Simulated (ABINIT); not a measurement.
Geometry relaxation of TaN (part 2 of 2)

The same run, continued: TaN (2 atoms in the cell); Kohn-Sham DFT of a periodic cell, PBE, unnamed-code PAW PBE default generated set, frozen core, no spin polarisation (ABINIT 10.8.3); cutoff 435.38 eV, 10×10×9 k-mesh, fermi-dirac of 0.05 eV. The structure derives from an entry of the Crystallography Open Database.

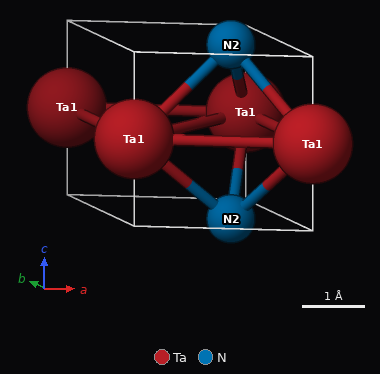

**Figure 1.** The geometry at step 2 of the log (ball-and-stick view of the cell of the calculation, seen slightly off an axis; atoms are numbered from 1 in the order of the input).

**Output, continued**
```
 Cartesian coordinates (xcart) [bohr]
 -2.92279113234031E-28 -1.68747424705523E-28  2.73897912887618E+00
  2.78829497754677E+00  1.60982285585383E+00  1.85619249021641E-09
 Reduced coordinates (xred)
 -6.98823990022167E-29 -3.49411995015276E-29  5.00000000338847E-01
  6.66666666666667E-01  3.33333333333333E-01  3.38847505609863E-10
 Cartesian forces (fcart) [Ha/bohr]; max,rms= 9.65696E-29 6.43797E-29 (free atoms)
  9.65695970059618E-29  5.57544828273717E-29 -0.00000000000000E+00
 -9.65695970059618E-29 -5.57544828273717E-29 -0.00000000000000E+00
 Gradient of E wrt nuclear positions in reduced coordinates (gred)
 -5.38529044630877E-28 -2.51506387705891E-44 -0.00000000000000E+00
  5.38529044630877E-28  2.51506387705891E-44  0.00000000000000E+00
 Scale of Primitive Cell (acell) [bohr]
  5.57658995509353E+00  5.57658995506008E+00  5.47795825403998E+00
 Real space primitive translations (rprimd) [bohr]
  5.57658995509353E+00  0.00000000000000E+00  0.00000000000000E+00
 -2.78829497754677E+00  4.82946856756149E+00  0.00000000000000E+00
  0.00000000000000E+00  0.00000000000000E+00  5.47795825403998E+00
 Unitary Cell Volume (ucvol) [Bohr^3]=  1.47532184912046E+02
 Angles (23,13,12)= [degrees]
  9.00000000000000E+01  9.00000000000000E+01  1.20000000000198E+02
 Lengths [Bohr]
  5.57658995509353E+00  5.57658995506008E+00  5.47795825403998E+00
 Stress tensor in cartesian coordinates (strten) [Ha/bohr^3]
  8.36777328998284E-06  0.00000000000000E+00  0.00000000000000E+00
  0.00000000000000E+00  8.36777384947973E-06  0.00000000000000E+00
  0.00000000000000E+00  0.00000000000000E+00  1.49264738605673E-05
 Total energy (etotal) [Ha]= -6.90504431801257E+01

 Difference of energy with previous step (new-old):
           Absolute (Ha)=-1.55006E-04
           Relative     =-2.24482E-06

--- Iteration: ( 3/60) Internal Cycle: (1/1)
--------------------------------------------------------------------------------

---SELF-CONSISTENT-FIELD CONVERGENCE--------------------------------------------

--- !BeginCycle
iteration_state: {dtset: 1, itime: 3, icycle: 1, }
solver: {iscf: 17, nstep: 100, nline: 4, wfoptalg: 10, }
tolerances: {tolvrs: 1.00E-09, }
...

     iter   Etot(hartree)      deltaE(h)  residm     nres2
 ETOT  1  -69.050445209555    -6.905E+01 7.805E-05 7.713E-04
 ETOT  2  -69.050444038121     1.171E-06 4.857E-06 3.688E-05
 ETOT  3  -69.050443985001     5.312E-08 1.778E-05 1.011E-05
 ETOT  4  -69.050443962745     2.226E-08 2.313E-06 1.236E-06
 ETOT  5  -69.050443961491     1.254E-09 1.272E-05 5.304E-08
 ETOT  6  -69.050443961592    -1.008E-10 1.977E-06 8.290E-09
 ETOT  7  -69.050443961583     9.194E-12 1.156E-05 5.937E-10

 At SCF step    7       nres2   =  5.94E-10 < tolvrs=  1.00E-09 =>converged.

 Cartesian components of stress tensor (hartree/bohr^3)
  sigma(1 1)= -3.72190188E-07  sigma(3 2)=  0.00000000E+00
  sigma(2 2)= -3.72189627E-07  sigma(3 1)=  0.00000000E+00
  sigma(3 3)=  1.12091139E-06  sigma(2 1)=  0.00000000E+00

--- !ResultsGS
iteration_state: {dtset: 1, itime: 3, icycle: 1, }
comment   : Summary of ground state results
lattice_vectors:
- [  5.5752702,   0.0000000,   0.0000000, ]
- [ -2.7876351,   4.8283256,   0.0000000, ]
- [  0.0000000,   0.0000000,   5.4756463, ]
lattice_lengths: [   5.57527,    5.57527,    5.47565, ]
lattice_angles: [ 90.000,  90.000, 120.000, ] # degrees, (23, 13, 12)
lattice_volume:   1.4740013E+02
convergence: {deltae:  9.194E-12, res2:  5.937E-10, residm:  1.156E-05, diffor: null, }
etotal    :  -6.90504440E+01
entropy   :   0.00000000E+00
fermie    :   4.48651489E-01
cartesian_stress_tensor: # hartree/bohr^3
- [ -3.72190188E-07,   0.00000000E+00,   0.00000000E+00, ]
- [  0.00000000E+00,  -3.72189627E-07,   0.00000000E+00, ]
- [  0.00000000E+00,   0.00000000E+00,   1.12091139E-06, ]
pressure_GPa:  -3.6926E-03
xred      :
- [ -4.8092E-29,  -2.4046E-29,   5.0000E-01, Ta]
- [  6.6667E-01,   3.3333E-01,   3.3885E-10,  N]
cartesian_forces: # hartree/bohr
- [ -1.93184914E-28,  -1.11535362E-28,  -0.00000000E+00, ]
- [  1.93184914E-28,   1.11535362E-28,  -0.00000000E+00, ]
force_length_stats: {min:   2.23070724E-28, max:   2.23070724E-28, mean:   2.23070724E-28, }
...

 Integrated electronic density in atomic spheres:
 ------------------------------------------------
 Atom  Sphere_radius  Integrated_density
    1        2.63806         11.63278843
    2        1.93319          5.05408316

---OUTPUT-----------------------------------------------------------------------

 Cartesian coordinates (xcart) [bohr]
 -2.01092711024555E-28 -1.16100930843027E-28  2.73782315068362E+00
  2.78763509065874E+00  1.60944186998140E+00  1.85540908956276E-09
 Reduced coordinates (xred)
 -4.80915912557835E-29 -2.40457956281803E-29  5.00000000338847E-01
  6.66666666666667E-01  3.33333333333333E-01  3.38847505609863E-10
 Cartesian forces (fcart) [Ha/bohr]; max,rms= 1.93185E-28 1.28790E-28 (free atoms)
 -1.93184913777082E-28 -1.11535361973465E-28 -0.00000000000000E+00
  1.93184913777082E-28  1.11535361973465E-28 -0.00000000000000E+00
 Gradient of E wrt nuclear positions in reduced coordinates (gred)
  1.07705808926175E-27  3.61172466720766E-44  0.00000000000000E+00
 -1.07705808926175E-27 -3.61172466720766E-44 -0.00000000000000E+00
 Scale of Primitive Cell (acell) [bohr]
  5.57527018131748E+00  5.57527018128404E+00  5.47564629765642E+00
 Real space primitive translations (rprimd) [bohr]
  5.57527018131748E+00  0.00000000000000E+00  0.00000000000000E+00
 -2.78763509065874E+00  4.82832560994419E+00  0.00000000000000E+00
  0.00000000000000E+00  0.00000000000000E+00  5.47564629765642E+00
 Unitary Cell Volume (ucvol) [Bohr^3]=  1.47400126227172E+02
 Angles (23,13,12)= [degrees]
  9.00000000000000E+01  9.00000000000000E+01  1.20000000000198E+02
 Lengths [Bohr]
  5.57527018131748E+00  5.57527018128404E+00  5.47564629765642E+00
 Stress tensor in cartesian coordinates (strten) [Ha/bohr^3]
 -3.72190187510058E-07  0.00000000000000E+00  0.00000000000000E+00
  0.00000000000000E+00 -3.72189627138864E-07  0.00000000000000E+00
  0.00000000000000E+00  0.00000000000000E+00  1.12091139274628E-06
 Total energy (etotal) [Ha]= -6.90504439615827E+01

 Difference of energy with previous step (new-old):
           Absolute (Ha)=-7.81457E-07
           Relative     =-1.13172E-08

--- Iteration: ( 4/60) Internal Cycle: (1/1)
--------------------------------------------------------------------------------

---SELF-CONSISTENT-FIELD CONVERGENCE--------------------------------------------

--- !BeginCycle
iteration_state: {dtset: 1, itime: 4, icycle: 1, }
solver: {iscf: 17, nstep: 100, nline: 4, wfoptalg: 10, }
tolerances: {tolvrs: 1.00E-09, }
...

     iter   Etot(hartree)      deltaE(h)  residm     nres2
 ETOT  1  -69.050443974144    -6.905E+01 1.124E-05 1.970E-06
 ETOT  2  -69.050443966661     7.483E-09 1.090E-05 1.356E-07
 ETOT  3  -69.050443966222     4.384E-10 1.785E-06 1.585E-08
 ETOT  4  -69.050443966182     4.071E-11 1.060E-05 1.781E-09
 ETOT  5  -69.050443966180     1.535E-12 1.715E-06 9.661E-11

 At SCF step    5       nres2   =  9.66E-11 < tolvrs=  1.00E-09 =>converged.

 Cartesian components of stress tensor (hartree/bohr^3)
  sigma(1 1)= -2.06474255E-07  sigma(3 2)=  0.00000000E+00
  sigma(2 2)= -2.06473695E-07  sigma(3 1)=  0.00000000E+00
  sigma(3 3)=  2.64914220E-07  sigma(2 1)=  0.00000000E+00

--- !ResultsGS
iteration_state: {dtset: 1, itime: 4, icycle: 1, }
comment   : Summary of ground state results
lattice_vectors:
- [  5.5753328,   0.0000000,   0.0000000, ]
- [ -2.7876664,   4.8283798,   0.0000000, ]
- [  0.0000000,   0.0000000,   5.4754507, ]
lattice_lengths: [   5.57533,    5.57533,    5.47545, ]
lattice_angles: [ 90.000,  90.000, 120.000, ] # degrees, (23, 13, 12)
lattice_volume:   1.4739817E+02
convergence: {deltae:  1.535E-12, res2:  9.661E-11, residm:  1.715E-06, diffor: null, }
etotal    :  -6.90504440E+01
entropy   :   0.00000000E+00
fermie    :   4.48658948E-01
cartesian_stress_tensor: # hartree/bohr^3
- [ -2.06474255E-07,   0.00000000E+00,   0.00000000E+00, ]
- [  0.00000000E+00,  -2.06473695E-07,   0.00000000E+00, ]
- [  0.00000000E+00,   0.00000000E+00,   2.64914220E-07, ]
pressure_GPa:   1.4518E-03
xred      :
- [ -9.6016E-29,  -4.8008E-29,   5.0000E-01, Ta]
- [  6.6667E-01,   3.3333E-01,   3.3885E-10,  N]
cartesian_forces: # hartree/bohr
- [  1.93182744E-28,   1.11534109E-28,  -0.00000000E+00, ]
- [ -1.93182744E-28,  -1.11534109E-28,  -0.00000000E+00, ]
force_length_stats: {min:   2.23068219E-28, max:   2.23068219E-28, mean:   2.23068219E-28, }
...

 Integrated electronic density in atomic spheres:
 ------------------------------------------------
 Atom  Sphere_radius  Integrated_density
    1        2.63806         11.63279951
    2        1.93319          5.05408527

---OUTPUT-----------------------------------------------------------------------

 Cartesian coordinates (xcart) [bohr]
 -4.01492026530388E-28 -2.31801529596662E-28  2.73772537147237E+00
  2.78766639802563E+00  1.60945994529810E+00  1.85534282507914E-09
 Reduced coordinates (xred)
 -9.60162777048576E-29 -4.80081388530048E-29  5.00000000338847E-01
  6.66666666666667E-01  3.33333333333333E-01  3.38847505609863E-10
 Cartesian forces (fcart) [Ha/bohr]; max,rms= 1.93183E-28 1.28788E-28 (free atoms)
  1.93182744180685E-28  1.11534109356401E-28 -0.00000000000000E+00
 -1.93182744180685E-28 -1.11534109356401E-28 -0.00000000000000E+00
 Gradient of E wrt nuclear positions in reduced coordinates (gred)
 -1.07705808926175E-27 -8.70648247879397E-45 -0.00000000000000E+00
  1.07705808926175E-27  8.70648247879397E-45  0.00000000000000E+00
 Scale of Primitive Cell (acell) [bohr]
  5.57533279605126E+00  5.57533279601782E+00  5.47545073923406E+00
 Real space primitive translations (rprimd) [bohr]
  5.57533279605126E+00  0.00000000000000E+00  0.00000000000000E+00
 -2.78766639802563E+00  4.82837983589430E+00  0.00000000000000E+00
  0.00000000000000E+00  0.00000000000000E+00  5.47545073923406E+00
 Unitary Cell Volume (ucvol) [Bohr^3]=  1.47398172689480E+02
 Angles (23,13,12)= [degrees]
  9.00000000000000E+01  9.00000000000000E+01  1.20000000000198E+02
 Lengths [Bohr]
  5.57533279605126E+00  5.57533279601782E+00  5.47545073923406E+00
 Stress tensor in cartesian coordinates (strten) [Ha/bohr^3]
 -2.06474255463884E-07  0.00000000000000E+00  0.00000000000000E+00
  0.00000000000000E+00 -2.06473695092690E-07  0.00000000000000E+00
  0.00000000000000E+00  0.00000000000000E+00  2.64914220463042E-07
 Total energy (etotal) [Ha]= -6.90504439661801E+01

 Difference of energy with previous step (new-old):
           Absolute (Ha)=-4.59735E-09
           Relative     =-6.65796E-11

 At Broyd/MD step   4, gradients are converged :
  max grad (force/stress) = 2.6491E-05 < tolmxf= 5.0000E-05 ha/bohr (free atoms)

================================================================================

 ----iterations are completed or convergence reached----

 Mean square residual over all n,k,spin=   27.714E-10; max=  17.148E-07
 reduced coordinates (array xred) for    2 atoms
      -0.000000000000     -0.000000000000      0.500000000339
       0.666666666667      0.333333333333      0.000000000339
 rms dE/dt=  8.7941E-28; max dE/dt=  2.1541E-27; dE/dt below (all hartree)
    1       0.000000000000      0.000000000000      0.000000000000
    2       0.000000000000      0.000000000000      0.000000000000

 cartesian coordinates (angstrom) at end:
    1     -0.00000000000000    -0.00000000000000     1.44874187531129
    2      1.47516952843444     0.85168952433515     0.00000000098181

 cartesian forces (hartree/bohr) at end:
    1      0.00000000000000     0.00000000000000    -0.00000000000000
    2     -0.00000000000000    -0.00000000000000    -0.00000000000000
 frms,max,avg= 1.2878850E-28 1.9318274E-28   0.000E+00  0.000E+00  0.000E+00 h/b

 cartesian forces (eV/Angstrom) at end:
    1      0.00000000000000     0.00000000000000    -0.00000000000000
    2     -0.00000000000000    -0.00000000000000    -0.00000000000000
 frms,max,avg= 6.6225707E-27 9.9338561E-27   0.000E+00  0.000E+00  0.000E+00 e/A
 length scales=  5.575332796051  5.575332796018  5.475450739234 bohr
              =  2.950339056869  2.950339056851  2.897483748659 angstroms
 Fermi (or HOMO) energy (hartree) =   0.44866   Average Vxc (hartree)=  -0.49196
 Eigenvalues (hartree) for nkpt=  70  k points:
 kpt#   1, nband= 13, wtk=  0.00111, kpt=  0.0000  0.0000  0.0000 (reduced coord)
  -2.07057   -0.83393   -0.82446   -0.82446   -0.20283    0.28058    0.28058    0.29386
   0.33862    0.52351    0.57518    0.57518    0.59089
      occupation numbers for kpt#   1
   2.00000    2.00000    2.00000    2.00000    2.00000    2.00000    2.00000    2.00000
   2.00000    0.00000    0.00000    0.00000    0.00000
 prteigrs : prtvol=0 or 1, do not print more k-points.

 Fermi (or HOMO) energy (eV) =  12.20863   Average Vxc (eV)= -13.38698
 Eigenvalues (   eV  ) for nkpt=  70  k points:
 kpt#   1, nband= 13, wtk=  0.00111, kpt=  0.0000  0.0000  0.0000 (reduced coord)
 -56.34296  -22.69231  -22.43481  -22.43481   -5.51939    7.63484    7.63484    7.99627
   9.21431   14.24536   15.65157   15.65157   16.07902
 prteigrs : prtvol=0 or 1, do not print more k-points.

--- !EnergyTerms
iteration_state     : {dtset: 1, itime: 4, icycle: 1, }
comment             : Components of total free energy in Hartree
kinetic             :  1.83286151448810E+01
hartree             :  7.55757079711109E+00
xc                  : -1.02830790774536E+01
Ewald energy        : -6.12465038941339E+01
psp_core            :  5.16343838682833E+00
local_psp           : -2.76535278819993E+01
PAW spherical_terms : -9.16944798831729E-01
internal            : -6.90504313235980E+01
'-kT*entropy'       : -1.17966417745374E-05
total_energy        : -6.90504431202398E+01
total_energy_eV     : -1.87895827820099E+03
...

--- !EnergyTermsDC
iteration_state     : {dtset: 1, itime: 4, icycle: 1, }
comment             : '"Double-counting" decomposition of free energy'
band_energy         : -7.26124037141698E+00
Ewald energy        : -6.12465038941339E+01
psp_core            :  5.16343838682833E+00
xc_dc               : -7.47020498491316E+00
PAW spherical_terms :  1.76407869409741E+00
internal            : -6.90504321695383E+01
'-kT*entropy'       : -1.17966417745374E-05
total_energy_dc     : -6.90504439661801E+01
total_energy_dc_eV  : -1.87895830122019E+03
...

--- !EnergyTermsWithPAWCore
iteration_state     : {dtset: 1, itime: 4, icycle: 1, }
comment             : 'Components of total free energy, including PAW core contributions'
Total energy        : -1.43322473614277E+04
Total energy DC     : -1.43322473622736E+04
Total energy (eV)   : -3.90000318724750E+05
Total energy DC (eV): -3.90000318747769E+05
...

 Cartesian components of stress tensor (hartree/bohr^3)
  sigma(1 1)= -2.06474255E-07  sigma(3 2)=  0.00000000E+00
  sigma(2 2)= -2.06473695E-07  sigma(3 1)=  0.00000000E+00
  sigma(3 3)=  2.64914220E-07  sigma(2 1)=  0.00000000E+00

-Cartesian components of stress tensor (GPa)         [Pressure=  1.4518E-03 GPa]
- sigma(1 1)= -6.07468232E-03  sigma(3 2)=  0.00000000E+00
- sigma(2 2)= -6.07466584E-03  sigma(3 1)=  0.00000000E+00
- sigma(3 3)=  7.79404545E-03  sigma(2 1)=  0.00000000E+00

== END DATASET(S) ==============================================================
================================================================================

 -outvars: echo values of variables after computation  --------
            acell      5.5753327961E+00  5.5753327960E+00  5.4754507392E+00 Bohr
           etotal     -6.9050443966E+01
            fcart      1.9318274418E-28  1.1153410936E-28 -0.0000000000E+00
                      -1.9318274418E-28 -1.1153410936E-28 -0.0000000000E+00
            rprim      1.0000000000E+00  0.0000000000E+00  0.0000000000E+00
                      -5.0000000000E-01  8.6602540378E-01  0.0000000000E+00
                       0.0000000000E+00  0.0000000000E+00  1.0000000000E+00
           strten     -2.0647425546E-07 -2.0647369509E-07  2.6491422046E-07
                       0.0000000000E+00  0.0000000000E+00  0.0000000000E+00
           xangst     -2.1246043066E-28 -1.2266408683E-28  1.4487418753E+00
                       1.4751695284E+00  8.5168952434E-01  9.8180514078E-10
             xred     -9.6016277705E-29 -4.8008138853E-29  5.0000000034E-01
                       6.6666666667E-01  3.3333333333E-01  3.3884750561E-10
 Calculation completed.
```

**Trajectory as extended XYZ (Å, eV, eV/Å), 4 frames, from step=0 to step=3**
```
2
Lattice="2.9380 0.0000 0.0000 -1.4690 2.5444 0.0000 0.0000 0.0000 2.8830" Properties=species:S:1:pos:R:3:forces:R:3 step=0 energy=-1878.95406
Ta    0.0000    0.0000    1.4415    0.0000   0.0000   0.0000
N     1.4690    0.8481    0.0000    0.0000   0.0000   0.0000
2
Lattice="2.9510 0.0000 0.0000 -1.4755 2.5556 0.0000 0.0000 0.0000 2.8988" Properties=species:S:1:pos:R:3:forces:R:3 step=1 energy=-1878.95828
Ta    0.0000    0.0000    1.4494    0.0000   0.0000   0.0000
N     1.4755    0.8519    0.0000    0.0000   0.0000   0.0000
2
Lattice="2.9503 0.0000 0.0000 -1.4752 2.5550 0.0000 0.0000 0.0000 2.8976" Properties=species:S:1:pos:R:3:forces:R:3 step=2 energy=-1878.95830
Ta    0.0000    0.0000    1.4488    0.0000   0.0000   0.0000
N     1.4752    0.8517    0.0000    0.0000   0.0000   0.0000
2
Lattice="2.9503 0.0000 0.0000 -1.4752 2.5551 0.0000 0.0000 0.0000 2.8975" Properties=species:S:1:pos:R:3:forces:R:3 step=3 energy=-1878.95830
Ta    0.0000    0.0000    1.4487    0.0000   0.0000   0.0000
N     1.4752    0.8517    0.0000    0.0000   0.0000   0.0000
```

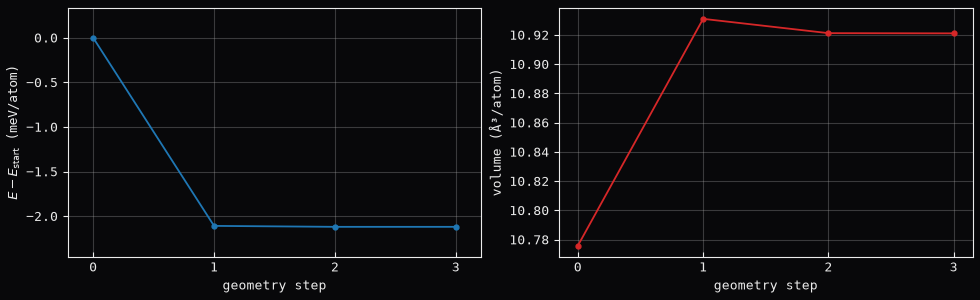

**Figure 2.** Progress of the relaxation, step by step (steps are counted from 0).

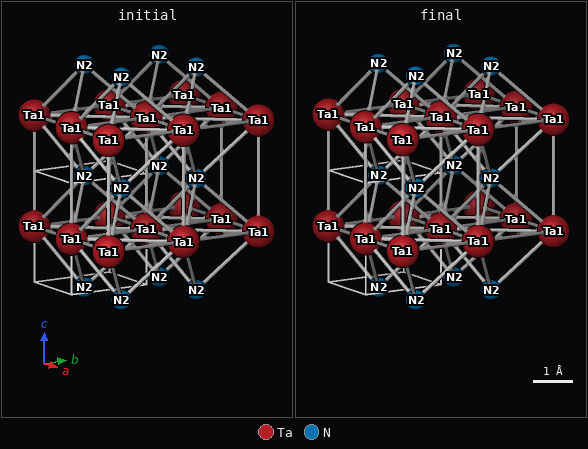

**Figure 3.** Before (left) and after (right) the relaxation, at one scale (ball-and-stick view of the cell of the calculation, repeated 2 × 2 × 2, seen slightly off an axis). After 3 geometry steps the energy has fallen by 2.1 meV per atom. All forces vanish by symmetry, so only the cell relaxes. No atom moves by more than 0.005 Å relative to the cell. The drawn cell changes as follows: a = b 2.938 → 2.950 Å (+0.4 %), c 2.883 → 2.897 Å (+0.5 %); the volume changes by +1.3 %. Distances before and after: Ta1–Ta1 2.883 → 2.897 Å, Ta1–N2 2.226 → 2.236 Å. The space group stays P-6m2 (No. 187). (Atoms are counted from 1 in the order of the input.)

This output came from the following input.

**Input file**
```
pp_dirpath "./"
pseudos "Ta.GGA_PBE-dft.xml, N.GGA_PBE-dft.xml"

acell 3*1.0
rprim
     5.5520153542     0.0000000000     0.0000000000
    -2.7760076771     4.8081863389     0.0000000000
     0.0000000000     0.0000000000     5.4480804173
ntypat 2
znucl 73 7
natom 2
typat 1 2
xcart
     0.0000000000     0.0000000000     1.4415000000
     1.4690000001     0.8481275453     0.0000000000 Angstrom
chkprim 0
chksymtnons 0
tolsym 1.0e-6

ecut 16.0
pawecutdg 32.0
pawxcdev 0
pawovlp -1

kptopt 1
ngkpt 10 10 9
nshiftk 1
shiftk 0.0 0.0 0.0

ixc 11

nband 13
occopt 3
tsmear 0.00183747

nstep 100
tolvrs 1.0e-9

iomode 3
prtwf 0
prtden 0
prteig 0
prtebands 0
enunit 2

ionmov 2
ntime 60
tolmxf 5.0e-5
optcell 2
dilatmx 1.08
ecutsm 0.5
```

Launched with:
```bash
abinit run.abi > log 2>&1
```

**Key numbers**

| quantity | value |
| --- | --- |
| outcome | converged |
| space group (tolerance 0.01 Å) | P-6m2 (187) |
| electrons treated | 18 |
| free energy | −1878.9583 eV |
| Fermi energy | 12.209 eV |
| gap on the k-point mesh | none (metallic) |
| pressure | 0.00 GPa |
| final volume | 21.84 Å³ |
| largest force (length of the vector) at the end | under 0.001 eV/Å |
| final cell | a = 2.950 Å, b = 2.950 Å, c = 2.897 Å, α = 90.00°, β = 90.00°, γ = 120.00° |
| hardware | 1 thread of Arm Neoverse V2, 24 GiB of memory available, shared host |

**Notes**

Spin–orbit coupling is left out, which matters for Ta.
